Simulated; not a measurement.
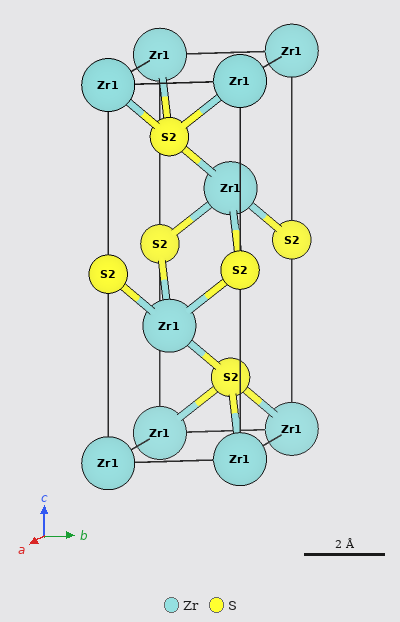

Fig. 1: The structure (ball-and-stick view of the cell 3 times as large as that of the calculation, set on its symmetry axes, seen slightly off an axis; atoms are numbered from 1 in the order of the input).

# What a change does: single-point calculation on ZrS

System: ZrS (2 atoms in the cell).
Method of run A: DFT LDA, scalar-relativistic, plane waves, PAW, PAW set soft_1, no spin polarisation.

The structure derives from an entry of the Crystallography Open Database. Text and figures count atoms from 1; the logs count them from 0 in places.

### The input, run A
```yaml
crystal:
  lattice:
    - [0.3126848459, 2.662520862, 2.662520862]
    - [2.662520862, 0.3126848459, 2.662520862]
    - [2.662520862, 2.662520862, 0.3126848459]
  atoms:
    - { symbol: Zr, position: [0.0, 0.0, 0.0] }
    - { symbol: S, position: [0.5, 0.5, 0.5] }
basis:
  ecutwfc: 420
kpoints:
  mp_grid: { grid: [16, 16, 16] }
hamiltonian:
  xc: lda
  pseudopotentials: { kind: paw, paw: { folder: soft_1 } }
scf:
  occupations: { method: gaussian, width: 0.15 }
output:
  forces: true
  stress: true
  eigenvalues: true
```

Launched with:
```bash
dft run input.yaml --threads 1 --pin off --max-ram 2048MiB --backend cpu --events-out ev --progress --plain --runs-dir out
```

Hardware: 1 thread of Intel Xeon @ 2.50GHz (Skylake/Cascade Lake), 12 GiB of memory available, shared host.

### Output, shortened to warnings, some set-up lines, iterations and results (run A)
```
Warning: [file] the record states the generating functional pbe (its physics header spells it `PBE`), which answers neither for hamiltonian.xc's functional nor for the lda family's — results may be inconsistent (PPs are generated against a specific XC)
Warning: [file] the record states the generating functional pbe (its physics header spells it `PBE`), which answers neither for hamiltonian.xc's functional nor for the lda family's — results may be inconsistent (PPs are generated against a specific XC)
Basis set: ecut = 420 eV, 605 PW (Γ)
Symmetry: 12 space group operations
k-points: 417 of 4096
Initial density: superposition of atomic densities (chi_scale 0.1, normalization cell, long waves kept (reshape's long-wave potential 0.00 eV rms))
[...]
SCF iter   1: F=—  HF=-4950.126569 eV  |F-HF|=—  |Δ(HF+E_count)|=         —  Δρ=3.09e-2  dr2=4.62e-1  ethr=3.10e-3  ⟨swp⟩=6.0  Hψ=75351  notcnv=0  defer=30
SCF iter   2: F=—  HF=-4950.053990 eV  |F-HF|=—  |Δ(HF+E_count)|=   7.26e-2  Δρ=2.06e-2  dr2=2.37e-1  ethr=2.57e-3  ⟨swp⟩=1.0  Hψ=10433  notcnv=0  defer=36
SCF iter   3: F=—  HF=-4949.977216 eV  |F-HF|=—  |Δ(HF+E_count)|=   7.68e-2  Δρ=3.35e-3  dr2=3.91e-3  ethr=1.32e-3  ⟨swp⟩=2.4  Hψ=10197  notcnv=0  defer=36
SCF iter   4: F=—  HF=-4949.975993 eV  |F-HF|=—  |Δ(HF+E_count)|=   1.22e-3  Δρ=9.85e-4  dr2=2.95e-4  ethr=2.17e-5  ⟨swp⟩=2.7  Hψ=12731  notcnv=0  defer=599
SCF iter   5: F=—  HF=-4949.975865 eV  |F-HF|=—  |Δ(HF+E_count)|=   1.29e-4  Δρ=1.21e-4  dr2=2.93e-6  ethr=1.64e-6  ⟨swp⟩=2.1  Hψ=9519  notcnv=0  defer=599
SCF iter   6: F=—  HF=-4949.975864 eV  |F-HF|=—  |Δ(HF+E_count)|=   1.01e-6  Δρ=2.92e-5  dr2=1.43e-7  ethr=1.63e-8  ⟨swp⟩=2.5  Hψ=10522  notcnv=0  defer=985
SCF iter   7: F=-4949.975864 eV  HF=-4949.975864 eV  |F-HF|=1.56e-9  |Δ(HF+E_count)|=   1.70e-8  Δρ=2.86e-6  dr2=2.67e-9  ethr=5.56e-10  ⟨swp⟩=9.9  Hψ=37790  notcnv=0
SCF 1 converged in 7 iterations: F = -4949.975864 eV  dr2 = 2.67e-9
SCF converged after 7 iterations
Free energy (F): -4949.975864 eV
Harris-Foulkes:  -4949.975864 eV  (|F-HF|=1.56e-9)
Internal energy: -4949.961788 eV  (E = F + TS)
E sigma→0 (E₀):  -4949.968826 eV
Entropy (-TS):   -0.014075 eV (-7.038 meV/atom)
Fermi energy:    16.757826 eV
--- Per-component energies (eV) ---
  E_band       = -31.108251
  E_kinetic    = 435.602400
  E_local      = -598.296875  (includes V_loc(G=0)·N_el)
  E_nonlocal   = 114.761685
  E_hartree    = 198.965620
  E_xc         = -247.364287
  E_vxc        = -272.732312  (∫ρ·V_xc dr)
  E_paw        = -3436.450209  (= ΣΔE_a)
  E_vpaw       = -108.373877  (= ΣTr[D̂ρ^β])
  E_aug_tail   = -0.000025  (compensation charges beyond the density's cutoff)
  E_ewald      = -1417.703695
  E_core_change = 0.523598  (= ΣΔE_core)
  E_smearing   = -0.014075  (= −TS)
  E_closure    = -0.000000  (closes the sum)
  Σ components = -4949.975864   (vs F -4949.975864, Δ=0.00e0)
--- Forces (eV/Å), atoms counted from 1 ---
  atom   1  Zr     0.00000000     0.00000000     0.00000000
  atom   2  S      0.00000000     0.00000000     0.00000000
  max |Σ_I F_I| component: 4.21e-30 eV/Å
--- Stress (GPa, compression-positive) ---
       15.897603      -2.463910      -2.463910
       -2.463910      15.897603      -2.463910
       -2.463910      -2.463910      15.897603
  P = ⅓ Tr σ = 15.8976 GPa (158.976 kbar)
```

The input of run B differs as follows (lines with − go, lines with + come):
```diff
+  mixing: { algorithm: broyden, beta: 1.0, ndim: 1, preconditioner: none }
+  max_iter: 60
```

Predict how the results change.

Both reach the same energy, so the change doesn't alter the result. The SCF takes 11 iterations against 7.

### Output, shortened to warnings, some set-up lines, iterations and results (run B)
```
Warning: [file] the record states the generating functional pbe (its physics header spells it `PBE`), which answers neither for hamiltonian.xc's functional nor for the lda family's — results may be inconsistent (PPs are generated against a specific XC)
Warning: [file] the record states the generating functional pbe (its physics header spells it `PBE`), which answers neither for hamiltonian.xc's functional nor for the lda family's — results may be inconsistent (PPs are generated against a specific XC)
Basis set: ecut = 420 eV, 605 PW (Γ)
Symmetry: 12 space group operations
k-points: 417 of 4096
Initial density: superposition of atomic densities (chi_scale 0.1, normalization cell, long waves kept (reshape's long-wave potential 0.00 eV rms))
[...]
SCF iter   1: F=—  HF=-4950.126569 eV  |F-HF|=—  |Δ(HF+E_count)|=         —  Δρ=3.09e-2  dr2=4.62e-1  ethr=3.10e-3  ⟨swp⟩=6.0  Hψ=75351  notcnv=0  defer=30
SCF iter   2: F=—  HF=-4950.365304 eV  |F-HF|=—  |Δ(HF+E_count)|=   2.39e-1  Δρ=4.47e-2  dr2=1.17e0  ethr=2.57e-3  ⟨swp⟩=3.1  Hψ=17792  notcnv=0  defer=1060  κ⁻¹=1.0e0(r=1)
SCF iter   3: F=—  HF=-4949.979209 eV  |F-HF|=—  |Δ(HF+E_count)|=   3.86e-1  Δρ=4.45e-3  dr2=8.80e-3  ethr=2.57e-3  ⟨swp⟩=3.5  Hψ=15231  notcnv=0  defer=1067  κ⁻¹=1.0e0(r=1)
SCF iter   4: F=—  HF=-4949.977053 eV  |F-HF|=—  |Δ(HF+E_count)|=   2.16e-3  Δρ=2.52e-3  dr2=2.75e-3  ethr=4.89e-5  ⟨swp⟩=2.8  Hψ=12263  notcnv=0  defer=1050  κ⁻¹=1.0e0(r=1)
SCF iter   5: F=—  HF=-4949.976084 eV  |F-HF|=—  |Δ(HF+E_count)|=   9.69e-4  Δρ=1.07e-3  dr2=6.73e-4  ethr=1.53e-5  ⟨swp⟩=2.7  Hψ=9550  notcnv=0  defer=1049  κ⁻¹=1.0e0(r=1)
SCF iter   6: F=—  HF=-4949.976442 eV  |F-HF|=—  |Δ(HF+E_count)|=   3.57e-4  Δρ=1.82e-3  dr2=1.83e-3  ethr=3.74e-6  ⟨swp⟩=2.2  Hψ=10168  notcnv=0  defer=1043  κ⁻¹=1.0e0(r=1)
SCF iter   7: F=—  HF=-4949.975870 eV  |F-HF|=—  |Δ(HF+E_count)|=   5.72e-4  Δρ=1.92e-4  dr2=1.60e-5  ethr=3.74e-6  ⟨swp⟩=2.7  Hψ=10201  notcnv=0  defer=1043  κ⁻¹=1.0e0(r=1)
SCF iter   8: F=—  HF=-4949.975867 eV  |F-HF|=—  |Δ(HF+E_count)|=   2.87e-6  Δρ=1.32e-4  dr2=8.65e-6  ethr=8.90e-8  ⟨swp⟩=2.1  Hψ=10234  notcnv=0  defer=1043  κ⁻¹=1.0e0(r=1)
SCF iter   9: F=—  HF=-4949.975864 eV  |F-HF|=—  |Δ(HF+E_count)|=   2.81e-6  Δρ=6.97e-5  dr2=2.70e-6  ethr=4.81e-8  ⟨swp⟩=2.6  Hψ=9926  notcnv=0  defer=1043  κ⁻¹=1.0e0(r=1)
SCF iter  10: F=—  HF=-4949.975865 eV  |F-HF|=—  |Δ(HF+E_count)|=   6.74e-8  Δρ=7.43e-5  dr2=2.76e-6  ethr=1.50e-8  ⟨swp⟩=2.4  Hψ=10179  notcnv=0  defer=1043  κ⁻¹=1.0e0(r=1)
SCF iter  11: F=-4949.975864 eV  HF=-4949.975864 eV  |F-HF|=4.55e-8  |Δ(HF+E_count)|=   8.93e-7  Δρ=1.05e-5  dr2=5.80e-8  ethr=5.56e-10  ⟨swp⟩=9.0  Hψ=39402  notcnv=0
SCF 1 converged in 11 iterations: F = -4949.975864 eV  dr2 = 5.80e-8
SCF converged after 11 iterations
Stability not checked: this state was not tested for a lower state beside it, because the mixer in use, unlike msr1, does not test its closes by its own steps (another_mixer; see scf.mixing.algorithm and scf.lower_state_search)
Free energy (F): -4949.975864 eV
Harris-Foulkes:  -4949.975864 eV  (|F-HF|=4.55e-8)
Internal energy: -4949.961788 eV  (E = F + TS)
E sigma→0 (E₀):  -4949.968826 eV
Entropy (-TS):   -0.014076 eV (-7.038 meV/atom)
Fermi energy:    16.757869 eV
--- Per-component energies (eV) ---
  E_band       = -31.107889
  E_kinetic    = 435.602404
  E_local      = -598.296034  (includes V_loc(G=0)·N_el)
  E_nonlocal   = 114.761629
  E_hartree    = 198.964805
  E_xc         = -247.364387
  E_vxc        = -272.732423  (∫ρ·V_xc dr)
  E_paw        = -3436.450085  (= ΣΔE_a)
  E_vpaw       = -108.373734  (= ΣTr[D̂ρ^β])
  E_aug_tail   = -0.000025  (compensation charges beyond the density's cutoff)
  E_ewald      = -1417.703695
  E_core_change = 0.523598  (= ΣΔE_core)
  E_smearing   = -0.014076  (= −TS)
  E_closure    = 0.000000  (closes the sum)
  Σ components = -4949.975864   (vs F -4949.975864, Δ=0.00e0)
--- Forces (eV/Å), atoms counted from 1 ---
  atom   1  Zr    -0.00000000     0.00000000     0.00000000
  atom   2  S      0.00000000     0.00000000    -0.00000000
  max |Σ_I F_I| component: 0.00e0 eV/Å
--- Stress (GPa, compression-positive) ---
       15.897384      -2.464713      -2.464713
       -2.464713      15.897384      -2.464713
       -2.464713      -2.464713      15.897384
  P = ⅓ Tr σ = 15.8974 GPa (158.974 kbar)
```

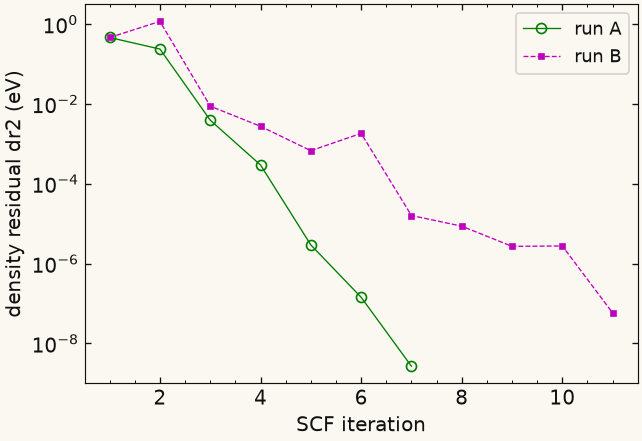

Fig. 2: Convergence of the two runs: density residual dr2 against the SCF iteration. Run A takes 7 iterations in all, and run B takes 11.

### The two runs side by side

```csv
quantity,run A,run B
outcome,converged,converged
free energy per atom (eV),−2474.9879,−2474.9879
"energy per atom, smearing taken to zero (eV)",−2474.9844,−2474.9844
gap on the mesh (eV),0.00,0.00
pressure (GPa),15.90,15.90
largest force (eV/Å),0.000,0.000
SCF iterations,7,11
irreducible k-points,417,417
plane waves at Γ,605,605
wall time (shared host),25 s,20 s
```

For both runs: Warnings: the PAW datasets were made with another functional. For run A: The cell is under a pressure of 15.9 GPa at this level, so it is not at its volume of zero pressure. For run B: This input holds a deliberate fault: mixing far too strong (`scf.mixing`). It hardly changed the energy here: the run converged to that of the sound run within 1 meV per atom.
